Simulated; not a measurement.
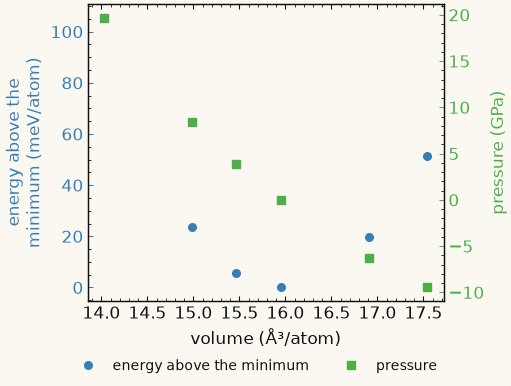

The figure shows the energy above the minimum and pressure against volume for TiAl, space group Pm-3m (No. 221).

Structure:
```yaml
crystal:
  lattice:
    - [3.17129, 0.00000, 0.00000]
    - [0.00000, 3.17129, 0.00000]
    - [0.00000, 0.00000, 3.17129]
  atoms:
    - { symbol: Ti, position: [0.50000, 0.50000, 0.50000] }
    - { symbol: Al, position: [0.00000, 0.00000, 0.00000] }
```

Calculation: third-order Birch-Murnaghan fit to density functional energies at scaled volumes of the given relaxed cell, shape and atoms relaxed at each volume (as far as symmetry leaves them free); energies count from the fitted minimum; plane waves with PAW datasets, Γ-centred k mesh. Level: r2SCAN, no spin polarisation.

```tsv
setting	value
wave cutoff	500 eV
k mesh	14×14×14
occupations	Gaussian
smearing width	0.1 eV
```

The points at volume 14.512 Å³/atom and 16.425 Å³/atom are left out of the plot. What values does the calculation give there?

| volume (Å³/atom) | energy above the minimum (meV/atom) | pressure (GPa) |
| --- | --- | --- |
| 14.512 | 56.1 | 13.62 |
| 16.425 | 5.2 | −3.35 |

Wall-clock times with 2 atoms in the input, where recorded: r2SCAN single point (7 runs), 5.9 to 8.4 s each; r2SCAN cell relaxation, 26 s. They ran on one thread of Intel Xeon Platinum 8175M (Skylake/Cascade Lake). This isn't a like-for-like benchmark. The hosts were shared, so the times are rough. The program was a development build.
